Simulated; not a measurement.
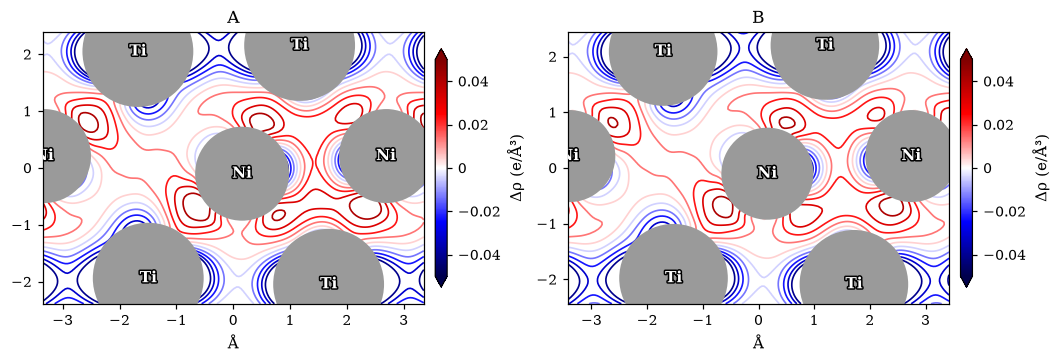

TiNi: deformation density on the (111) plane of the conventional cell at two volumes, with the same fractional coordinates and one colour scale. Grey discs cover the cores. Panel A has 94 % of the volume of panel B.

Space group Pmma; computed without spin polarisation. The cell comes from a database of computed structures, not from a measurement.

Computed with DFT PBE, scalar-relativistic, plane waves, PAW.

Q: How do bonds, bonding charge and pressure respond to this change of volume?

A: From B to A, Ni–Ti goes from 2.52 to 2.47 Å, and Δρ at its midpoint from +0.028 to +0.030 e/Å³.
From B to A, Ni–Ni goes from 2.62 to 2.57 Å, and Δρ at its midpoint from +0.020 to +0.023 e/Å³.
The pressure is 4 GPa in B and 16 GPa in A.
The rearranged charge is 0.15 e an atom in B and 0.15 e in A.
The scaled cell isn't relaxed: forces reach 0.5 eV/Å.

Run times: of two timed runs behind this (inputs of 4 atoms), the shorter took 53 s of wall time and the longer 55 s, on one thread of Arm Neoverse V2. The hosts were shared, so the times are rough. The program was a development build.
